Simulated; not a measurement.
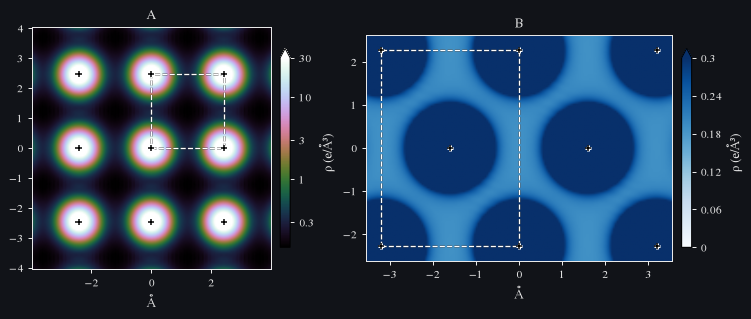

The valence pseudo-density of 2 systems, each on a plane through atoms (crosses mark nuclei in the plane).

Computed with an electronic-structure code, DFT PBEsol, scalar-relativistic, plane waves, PAW.

System 1: Ti, the (11̄0) plane of the conventional cell. Space group Im-3m; computed without spin polarisation.

```yaml
crystal:
  lattice:
    - [3.21023, 0.00000, 0.00000]
    - [0.00000, 3.21023, 0.00000]
    - [0.00000, 0.00000, 3.21023]
  atoms:
    - { symbol: Ti, position: [0.00000, 0.00000, 0.00000] }
    - { symbol: Ti, position: [0.50000, 0.50000, 0.50000] }
```

System 2: Cu, the (010) plane of the conventional cell. Space group Cmcm; a cell that goes back to a database of computed crystals (as listed there, or changed since), not necessarily the ambient phase; computed without spin polarisation.

### Match each panel to its system.

Panel A is system 2, Cu: the plane holds Cu. Cu–Cu (2.43 Å): the density is about 0.32 e/Å³ at the midpoint. Panel B is system 1, Ti: the plane holds Ti. Ti–Ti (2.78 Å): ρ at the midpoint is about 0.2 e/Å³.

Timing: of two timed runs behind this (PBEsol cell relaxation), the shorter took 13 s of wall time and the longer 1.9 min, on one thread of Arm Neoverse V1 or Arm Neoverse V2. The hosts were shared with other jobs. The program was a development build.
